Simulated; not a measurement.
# HfSi$_{15}$C$_{16}$ (cell with a defect): what the fields show

The calculation's input:

```
crystal:
  lattice:
    - [-4.3797259441, -4.3797259441, 4.3797259441]
    - [4.3797259441, 4.3797259441, 4.3797259441]
    - [-4.3797259441, 4.3797259441, -4.3797259441]
  atoms:
    - { symbol: Hf, position: [-0.0062379506, 0.2551506738, 0.0100325629] }
    - { symbol: Si, position: [0.25, 0.25, 0.75] }
    - { symbol: Si, position: [0.0, 0.5, 0.75] }
    - { symbol: Si, position: [0.5, 0.25, 0.5] }
    - { symbol: Si, position: [0.25, 0.5, 0.5] }
    - { symbol: Si, position: [0.0, 0.75, 0.5] }
    - { symbol: Si, position: [0.75, 0.25, 0.25] }
    - { symbol: Si, position: [0.5, 0.5, 0.25] }
    - { symbol: Si, position: [0.25, 0.75, 0.25] }
    - { symbol: Si, position: [0.0, 0.0, 0.25] }
    - { symbol: Si, position: [0.75, 0.5, 0.0] }
    - { symbol: Si, position: [0.5, 0.75, 0.0] }
    - { symbol: Si, position: [0.25, 0.0, 0.0] }
    - { symbol: Si, position: [0.75, 0.75, 0.75] }
    - { symbol: Si, position: [0.5, 0.0, 0.75] }
    - { symbol: Si, position: [0.75, 0.0, 0.5] }
    - { symbol: C, position: [0.2375499744, 0.496641655, 0.225169545] }
    - { symbol: C, position: [0.5, 0.5, 0.0] }
    - { symbol: C, position: [0.25, 0.75, 0.0] }
    - { symbol: C, position: [0.75, 0.5, 0.75] }
    - { symbol: C, position: [0.5, 0.75, 0.75] }
    - { symbol: C, position: [0.25, 0.0, 0.75] }
    - { symbol: C, position: [0.0, 0.5, 0.5] }
    - { symbol: C, position: [0.75, 0.75, 0.5] }
    - { symbol: C, position: [0.5, 0.0, 0.5] }
    - { symbol: C, position: [0.25, 0.25, 0.5] }
    - { symbol: C, position: [0.0, 0.75, 0.25] }
    - { symbol: C, position: [0.75, 0.0, 0.25] }
    - { symbol: C, position: [0.5, 0.25, 0.25] }
    - { symbol: C, position: [0.0054463542, 0.0036150272, 0.006329055] }
    - { symbol: C, position: [0.7514721622, 0.2596729758, 0.0006862819] }
    - { symbol: C, position: [0.0010359834, 0.2406163798, 0.7584136103] }
  host:
    lattice:
      - [0.0, 2.189862972, 2.189862972]
      - [2.189862972, 0.0, 2.189862972]
      - [2.189862972, 2.189862972, 0.0]
    atoms:
      - { symbol: Si, position: [0.25, 0.25, 0.25] }
      - { symbol: C, position: [0.0, 0.0, 0.0] }
basis:
  ecutwfc: 420
  xc_grid: 2
kpoints:
  mp_grid: { grid: [2, 2, 2], shift: [0.5, 0.5, 0.5] }
hamiltonian:
  xc: pbe
scf:
  occupations: { method: gaussian, width: 0.01 }
output:
  forces: true
  stress: false
  eigenvalues: true
  charged_corrections:
    defect_position: [0.0, 0.25, 0.0]
    epsilon: [[10.3878, 0.0, 0.0], [0.0, 10.3878, 0.0], [0.0, 0.0, 10.3878]]
  write_density: true
  write_potential: true
  elf: true
  volumetric_format: npy
relax:
  adjacent_minimum: "off"
  f_tol: 0.025
  max_steps: 45
```

Command:

```sh
dft run input.yaml --threads 4 --pin off --max-ram 10240MiB --backend cpu --events-out ev --progress --plain --runs-dir out
```

The fields are those of the run's last geometry, not of the input's.

These are results of DFT PBE, scalar-relativistic, plane waves, PAW, not measurements.

The density is the valence pseudo-density of a PAW calculation; it isn't the true density close to the nuclei.

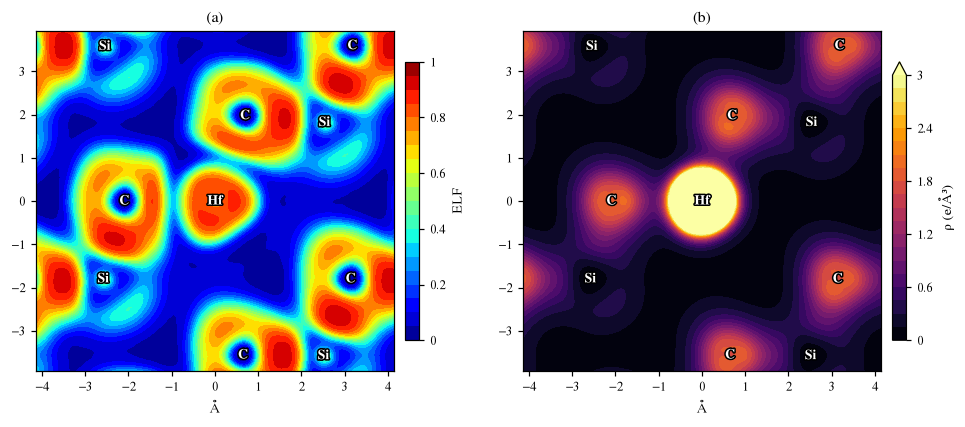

Figure 1. (a) electron localisation function; (b) valence charge density (pseudo) on the (11̄0) plane of the calculation cell.

What does the map show?

The plane passes through Hf, Si and C nuclei.
Si–C (1.86 Å): ρ at the midpoint is about 0.9 e/Å³; the ELF peaks at about 0.90 between the atoms, as expected for localised, covalent bonding.
Hf–C (2.09 Å): ρ at the midpoint is about 0.91 e/Å³; the ELF peaks at about 0.85 in the valence shell of C, 0.7 Å from its nucleus, and is about 0.35 at the midpoint.
Si–C (1.88 Å): ρ at the midpoint is about 0.89 e/Å³; the ELF peaks at about 0.95 between the atoms, as expected for a covalent bond.
Between the atoms the lowest density in this plane is 0.05 e/Å³.
The features right at Hf lie inside the PAW spheres, where the map follows smoothed inner orbitals and isn't to be read closely.

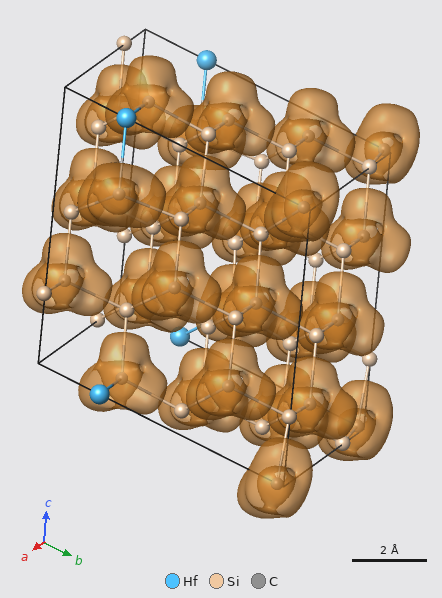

Figure 2. Isosurface of the electron localisation function at 0.7 (orange), seen slightly off an axis. Only the valence region is drawn (cores and ρ < 0.01 e/Å³ removed). Sticks mark near contacts.

What do the ELF domains correspond to?

The ELF exceeds this value in 16 regions on C in which the atom's valence shell and bonds are merged, counted in one cell of 32 atoms. Any copies at cell faces, edges or corners count once.

Does the calculation give a band gap?

It is gapped, with a Kohn–Sham gap of 2.4 eV on the k-point mesh, an upper bound to the gap of this method.

The PBE relaxation behind this (32 atoms in its input) took 15 s of wall time on 4 threads of Intel Xeon 6975P-C (Granite Rapids), with a peak memory of 1.1 GiB. The machine was shared, so the time is rough. The program was a development build.
